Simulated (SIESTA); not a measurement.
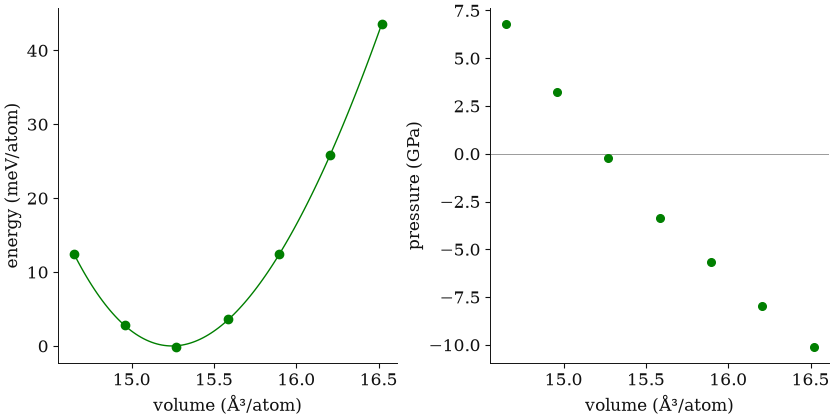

Calculation (SIESTA 5.4.2): DFT in numerical atomic orbitals with pseudopotentials, no spin polarisation; energies at scaled volumes of the given cell, shape and fractions fixed, counted from the fit's minimum, third-order Birch-Murnaghan fit. Level: PBEsol.

| setting | value |
| --- | --- |
| k mesh | 8×8×8 |
| occupations | Fermi–Dirac |
| smearing width | 0.05 eV |
| potentials | PseudoDojo 0.4 standard, converted to PSML, two zetas on semicore shells |
| program settings | basis DZP, mesh cutoff 800 Ry |

Cell as given: a = 3.147 Å, b = 3.147 Å, c = 3.147 Å, α = 90.00°, β = 90.00°, γ = 90.00°; 2 atoms.

Energy and pressure against volume for ZnAu, space group Pm-3m (No. 221).

A third-order Birch–Murnaghan fit gives V0 = 15.24 Å³/atom, B0 = 157 GPa and B′ = 5.7. The energy is 12.48 meV/atom at volume 14.65 Å³/atom and 43.54 meV/atom at 16.52 Å³/atom; the lowest computed point is at volume 15.27 Å³/atom (−0.11 meV/atom). The pressure falls from 6.78 GPa at volume 14.65 Å³/atom to −10.10 GPa at 16.52 Å³/atom, and changes sign near 15.25 Å³/atom.

Limits of the calculation: mulliken charges of long orbitals; short basis over semicore shells; spin-orbit coupling left out, heavy elements; valence orbitals made in semicore potential.

Time and hardware: the PBEsol equation of state behind this (2 atoms in its input) took 3.3 min (wall time) on one thread of Arm Neoverse V2. The host was shared with other jobs.
